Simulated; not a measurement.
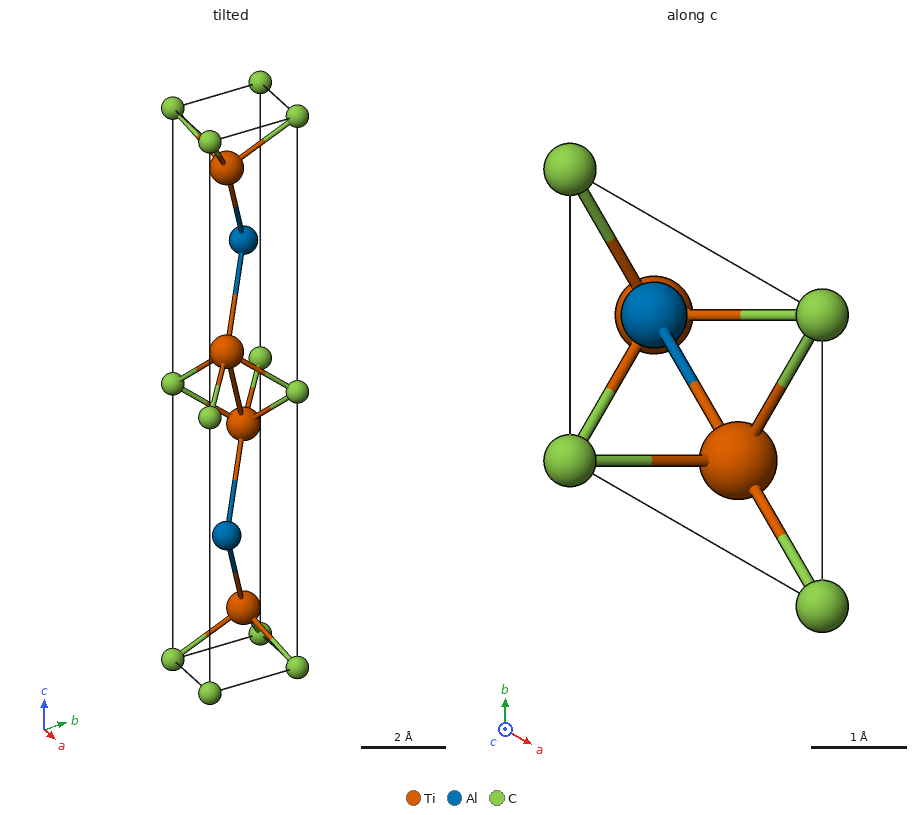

We look at a ball-and-stick model of the crystal slightly off an axis and along the c axis. The wireframe shows the conventional unit cell. Cell: a = 3.07 Å, b = 3.07 Å, c = 13.74 Å, α = 90.00°, β = 90.00°, γ = 120.00°.

Its origin is a structure listed in the Materials Project. Earlier steps of the study may have refined or changed the cell and positions. The program was used for an electronic-structure calculation on it.

> Describe the arrangement of the atoms.

This is Ti2AlC. The structure has P6_3/mmc (No. 194) symmetry and a primitive hexagonal lattice. It has 8 atoms to the cell (4 Ti, 2 Al, 2 C). Taking every contact within bonding distance, one finds Ti 9, Al 12 and C 6. Some metal-metal contacts may not be counted.

The calculation used DFT PBEsol, scalar-relativistic, plane waves, PAW, with wavefunction cutoff 420 eV, the zone sampled with 12×12×4 points, Gaussian smearing of 0.1 eV, no spin polarisation.

> What is the band gap, if any?

No gap: in this calculation bands cross the Fermi level.

> Give the Bader charge of each element.

Ti +1.30 e; Al -0.67 e; C -1.94 e.

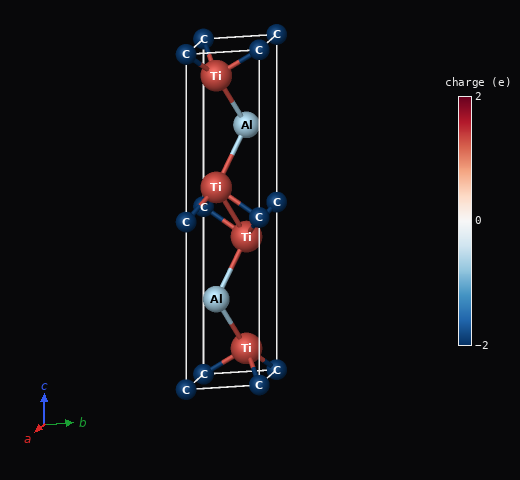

The atoms coloured by those charges. The run's cell of 8 atoms is drawn.

> Is this the optimised geometry for these settings?

No. The largest force is 0.24 eV/Å, on Ti. The pressure is -4.3 GPa, so the cell would contract.

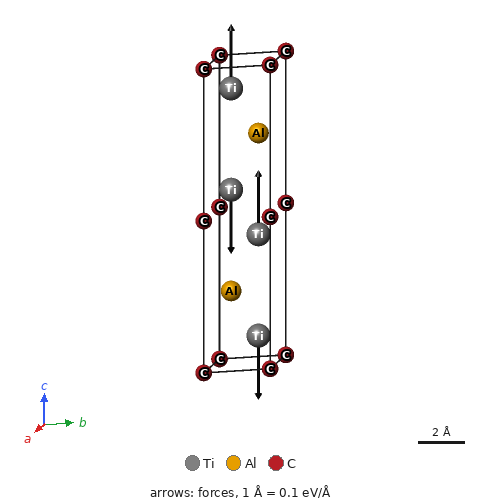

The forces as arrows. The run's cell of 8 atoms is drawn.

Run time: a run of the PBEsol single point behind this (8 atoms in its input) took 66 s on 2 threads of Arm Neoverse V1, with a peak memory of 0.74 GiB. Launch command: `dft run input.yaml --threads 2 --pin off --max-ram 5120MiB --backend cpu --events-out ev --progress --plain --runs-dir out`. The host was shared, so the time is rough. The program was a development build.
